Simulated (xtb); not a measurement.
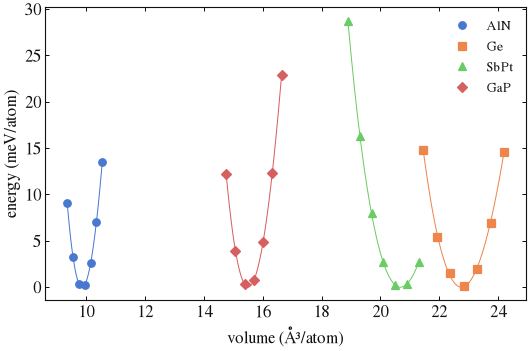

Calculation (xtb 6.7.1): interatomic potential or force field; energies at scaled volumes of the given cell, shape and fractions fixed, counted from the fit's minimum, third-order Birch-Murnaghan fit.

- method: GFN-FF
- potentials: GFN FF

**Figure.** Energy against volume, with one curve for each compound, for AlN, GaP, Ge and SbPt (all in space group P6_3/mmc (No. 194)).

The fitted equilibrium volumes, smallest first, are AlN 9.855, GaP 15.503, SbPt 20.682, Ge 22.759 Å³/atom. The fitted bulk moduli, smallest first, are SbPt 49.1, Ge 57.0, GaP 99.6, AlN 102.2 GPa.

Limits of the calculation: periodic GFN-FF energy per atom depends on the supercell; the atomic fractions, and in a volume scan the shape, are frozen while scaling, which makes layered, chain and framework solids too stiff.

Time and hardware: 4 timed runs behind this took 0.19 to 0.52 s of wall time each, on one thread of Arm Neoverse N1 or Arm Neoverse V1. Launch command: `xtb POSCAR --gfnff --grad`. The hosts were shared with other jobs, which can slow a run.
